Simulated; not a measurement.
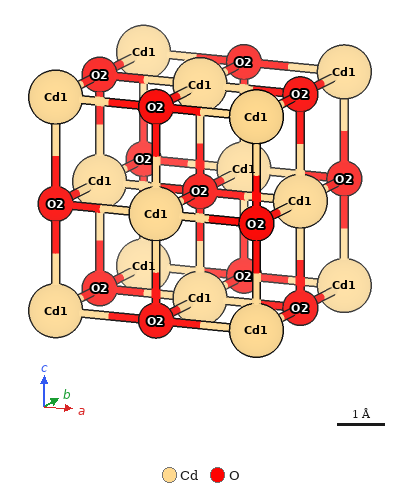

The structure as given in the input (ball-and-stick view of the cell 4 times as large as that of the calculation, set on its symmetry axes, seen slightly off an axis; atoms are numbered from 1 in the order of the input). Near neighbours in the crystal (not all of them lie inside the picture): Cd has 6 O at 2.35 Å; O has 6 Cd at 2.35 Å.

Wannier-function calculation, with input and output: CdO

The run: Wannier-function calculation of CdO (2 atoms in the cell). Method and program: maximally localised Wannier functions of PBE bands, plane waves, PAW, no spin polarisation.

The structure derives from an entry of the Crystallography Open Database. The geometry comes from this level: r2SCAN. It belongs to a series of runs on one base structure; here: anion s p. Figures and captions count atoms from 1; the log counts them from 0 in places.

What the program printed
```
scf.n_extra_bands = 6 over 13 filled bands (N_el = 26.0): the run solves 19 bands
Engine: dft, aarch64-unknown-linux-gnu
Pseudopotentials: kind: paw
Pseudopotential: Cd, paw, valence charge 20, recommended cutoff 420 eV (normal), Cd.paw
Pseudopotential: O, paw, valence charge 6, recommended cutoff 420 eV (normal), O.paw
Functional definition: PBE
  parameter kappa = 0.804
  parameter beta = 0.06672455060314922
  exchange = pbe_x(kappa = kappa, mu = beta*pi^2/3)
  correlation = pbe_c(beta = beta)
Crystal: 2 atoms, lattice volume = 26.055 Å³
Basis set: ecut = 420 eV, 531 PW (Γ)
Bands: 19, of which v1, the nominal top of the filled ones, is band 13 counted from 1 (12 counted from 0)
Symmetry: 48 space group operations
Space group: Fm-3m (ITA 225), of the structure as read, at distance tolerance 3.0e-5 Å
k-points: 29 of 512
Non-local potential: Cd, projectors of the file, l = 0: 3, l = 1: 2, l = 2: 2, l = 3: 1
Non-local potential: O, projectors of the file, l = 0: 2, l = 1: 2, l = 2: 1
PAW form: soft (Blöchl's): semilocal exchange-correlation on the pseudo side does not see the compensation charge
PAW one-centre angular grid: Cd, 590 points (default); XC on 64 Gauss nodes
PAW one-centre angular grid: O, 110 points (default); XC on 64 Gauss nodes
Initial density: superposition of atomic densities (neutral atoms: chi_scale 0, normalization atom), corrected by the library's trained network
Initial wavefunctions: pseudopotential atomic-orbital guess
Functional: x = pbe(κ = 0.804, μ = 0.2195149727645171), c = pbe(β = 0.06672455060314922)
SCF iter   1: F=—  HF=-8821.424132 eV  |F-HF|=—  |Δ(HF+E_count)|=         —  Δρ=1.00e-3  dr2=1.33e-4  ethr=1.77e-3  ⟨swp⟩=5.0  Hψ=2471  notcnv=0
preconditioner: auto → none  [insulator: Δε(μ)=0.950 eV  Ē_g=18.550 eV  σ=0.020 eV  W_gap=0.90  n_scr=14 (ndim 8)  ℏωp=30.9 eV  f_vac=0.002  D(μ)=0.18/eV (n_scr^D=0)  ε∞_Penn≈3.8]
SCF iter   2: F=—  HF=-8821.424445 eV  |F-HF|=—  |Δ(HF+E_count)|=   3.13e-4  Δρ=3.43e-4  dr2=6.79e-6  ethr=5.10e-7  ⟨swp⟩=2.9  Hψ=1187  notcnv=0  defer=24
SCF iter   3: F=—  HF=-8821.424503 eV  |F-HF|=—  |Δ(HF+E_count)|=   5.83e-5  Δρ=1.46e-4  dr2=1.28e-6  ethr=2.61e-8  ⟨swp⟩=2.2  Hψ=767  notcnv=0  defer=24
iter 4 did not close the SCF: its close was put off for the readings that it lacked (scf_convergence_deferred on its scf_iter line)
SCF iter   4: F=-8821.424511 eV  HF=-8821.424511 eV  |F-HF|=1.64e-8  |Δ(HF+E_count)|=   7.35e-6  Δρ=1.10e-5  dr2=1.46e-8  ethr=4.91e-9  ⟨swp⟩=2.0  Hψ=770  notcnv=0  defer=24
iter 5 did not close the SCF: its close was put off for the readings that it lacked (scf_convergence_deferred on its scf_iter line)
SCF iter   5: F=-8821.424511 eV  HF=-8821.424511 eV  |F-HF|=3.22e-10  |Δ(HF+E_count)|=   2.16e-8  Δρ=2.11e-6  dr2=5.70e-10  ethr=5.61e-11  ⟨swp⟩=2.0  Hψ=770  notcnv=0  defer=24
SCF iter   6: F=-8821.424511 eV  HF=-8821.424511 eV  |F-HF|=1.64e-11  |Δ(HF+E_count)|=  5.31e-10  Δρ=3.59e-7  dr2=3.13e-11  ethr=2.19e-12  ⟨swp⟩=3.9  Hψ=1851  notcnv=0
SCF 1 converged in 6 iterations: F = -8821.424511 eV  dr2 = 3.13e-11
  greatest PAW one-centre occupation: 1.000 electrons in one spin orbital (limit 2), on the Cd atom at site 0 (counted from 0), in its partial waves of l = 1
```

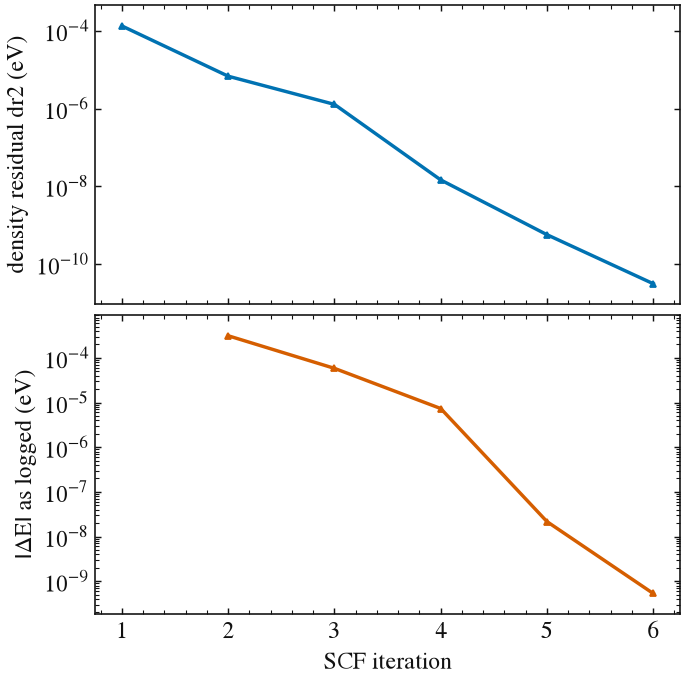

Convergence of the self-consistent field: density residual dr2 and size of the energy change against the SCF iteration. The residual falls at every step.

```
NSCF: frozen V_eff on 62 k-points
NSCF: frozen V_eff on 11 k-points
WARN: eigensolver did not converge in 2 slots of this pass, the one above among them; of largest residual over every band (k=3): 1 band(s) unlocked (lowest unlocked band 18, counted from 0; max residual 1.65e-4 eV among the unlocked bands, 1.65e-4 eV over every band); of lowest unlocked band (k=3): band 18
the Wannier pass solved 11 of the 64 points of its mesh, and has the states at the others by symmetry: states obtained by the crystal's operations at points that were solved too leave a residual of 3.06e-13 eV (read by the count's bands and the next), within 6.67e-6 eV
SCF converged after 6 iterations
Free energy (F): -8821.424511 eV
Harris-Foulkes:  -8821.424511 eV  (|F-HF|=1.64e-11)
Internal energy: -8821.424221 eV  (E = F + TS)
E sigma→0 (E₀):  -8821.424366 eV
Entropy (-TS):   -0.000290 eV (-0.145 meV/atom)
Fermi energy:    12.647639 eV
--- Per-component energies (eV) ---
  E_band       = -353.971464
  E_kinetic    = 679.959290
  E_local      = -3043.345036  (includes V_loc(G=0)·N_el)
  E_nonlocal   = 83.859186
  E_hartree    = 1409.956656
  E_xc         = -250.315448
  E_vxc        = -315.575481  (∫ρ·V_xc dr)
  E_paw        = -4243.099099  (= ΣΔE_a)
  E_vpaw       = -578.785017  (= ΣTr[D̂ρ^β])
  E_aug_tail   = 0.002389  (compensation charges beyond the density's cutoff)
  E_ewald      = -3458.442159
  E_smearing   = -0.000290  (= −TS)
  E_closure    = -0.000000  (closes the sum)
  Σ components = -8821.424511   (vs F -8821.424511, Δ=0.00e0)
--- Band table (eV; the first three rows and the last of 29) ---
  k-point 0: bands = ["-87.7970", "-48.8877", "-48.8877", "-48.8877", "-4.7208", "5.9133", "5.9133", "5.9133", "6.2148", "6.2148", "11.2607", "11.2607", "11.2607", "12.1886", "27.1218", "29.6142", "29.6142", "29.6142", "30.7170"]
  k-point 1: bands = ["-87.7969", "-48.8900", "-48.8880", "-48.8880", "-4.6158", "5.8483", "5.9252", "5.9252", "6.1278", "6.1278", "10.1317", "11.4718", "11.4718", "13.5509", "25.5517", "28.3783", "28.3783", "28.7664", "31.1401"]
  k-point 2: bands = ["-87.7966", "-48.8958", "-48.8889", "-48.8889", "-4.3498", "5.5914", "5.6975", "5.6975", "6.2153", "6.2153", "9.1763", "11.9543", "11.9543", "15.2261", "22.7814", "26.4526", "26.4526", "29.0566", "32.0321"]
  k-point 28: bands = ["-87.7958", "-48.8986", "-48.8986", "-48.8942", "-3.9834", "5.7273", "5.7903", "5.7903", "6.5966", "6.7985", "9.6382", "9.6382", "10.7472", "18.6029", "21.5057", "21.5057", "23.3341", "31.0452", "31.0452"]
Wannier search: line search 1 of at most 3000: gauge-dependent spread (as the search counts it) 0.6688579 Å², largest recent change 2.5e-2 Å² and fall left 3.9e-5 Å² against conv_tol 1.0e-8 Å², 0 stops escaped
```

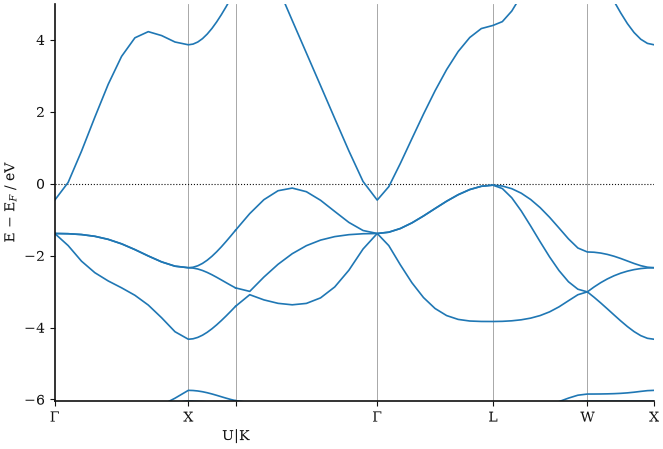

Band structure along Γ–X–U|K–Γ–L–W–X, with energies from the Fermi level. Bands cross the Fermi level: a metal at this level of theory.

This output came from the following input.

Input file
```yaml
crystal:
  lattice:
    - [0.0, 2.3530040401, 2.3530040401]
    - [2.3530040401, 0.0, 2.3530040401]
    - [2.3530040401, 2.3530040401, 0.0]
  atoms:
    - { symbol: Cd, position: [0.0, 0.0, 0.0] }
    - { symbol: O, position: [0.5, 0.5, 0.5] }
kpoints:
  mp_grid: { grid: [8, 8, 8] }
  band_path:
    path:
      - [[0.0, 0.0, 0.0], [0.5, -1.292518045139e-34, 0.5], [0.625, 0.25, 0.625]]
      - [[0.375, 0.375, 0.75], [0.0, 0.0, 0.0], [0.5, 0.5, 0.5], [0.5, 0.25, 0.75], [0.5, -1.292518045139e-34, 0.5]]
    npoints: 10
hamiltonian:
  xc: pbe
scf:
  occupations: { method: fermi_dirac, width: 0.02 }
  n_extra_bands: 6
output:
  forces: false
  stress: false
  eigenvalues: true
  wannier:
    kmesh: [4, 4, 4]
    projections: [{ species: O, l: s, shell: 2 }, { species: O, l: p, shell: 2 }]
    minimise: true
    write_hr: true
    conv_tol: 1.0e-08
    max_iter: 3000
```

File wannier.win
```
! dft wannier90 interface
! projections by site (counted from 0) and shell: 1 2S, 1 2P
! states of the run's bands (counted from 1): 5-5, 11-13
! their least projectability: 0.6321
num_bands = 4
num_wann  = 4
num_iter  = 2000
conv_tol = 1e-8
conv_window = 5
guiding_centres = true
write_hr = true

begin unit_cell_cart
Ang
                      0.0             2.3530040401             2.3530040401
             2.3530040401                      0.0             2.3530040401
             2.3530040401             2.3530040401                      0.0
end unit_cell_cart

begin atoms_frac
Cd                       0.0                      0.0                      0.0
O                        0.5                      0.5                      0.5
end atoms_frac

mp_grid = 4 4 4
```

Command:
```bash
dft run input.yaml --threads 4 --pin off --max-ram 3686MiB --backend cpu --events-out ev --progress --plain --runs-dir out
```

Summary

```csv
quantity,value
outcome,converged
space group (tolerance 0.01 Å),Fm-3m (225)
electrons treated,26
free energy,−8821.4245 eV
total spread of the Wannier functions,5.979 Å²
Fermi energy,12.648 eV
band gap,none (metallic)
hardware,"4 threads of Arm Neoverse V1, 24 GiB of memory available, shared host"
wall time,0.75 s (CPU time 2.3 s)
peak memory,0.27 GiB
```

Remarks

Warnings of the run: the eigensolver left some states unconverged.
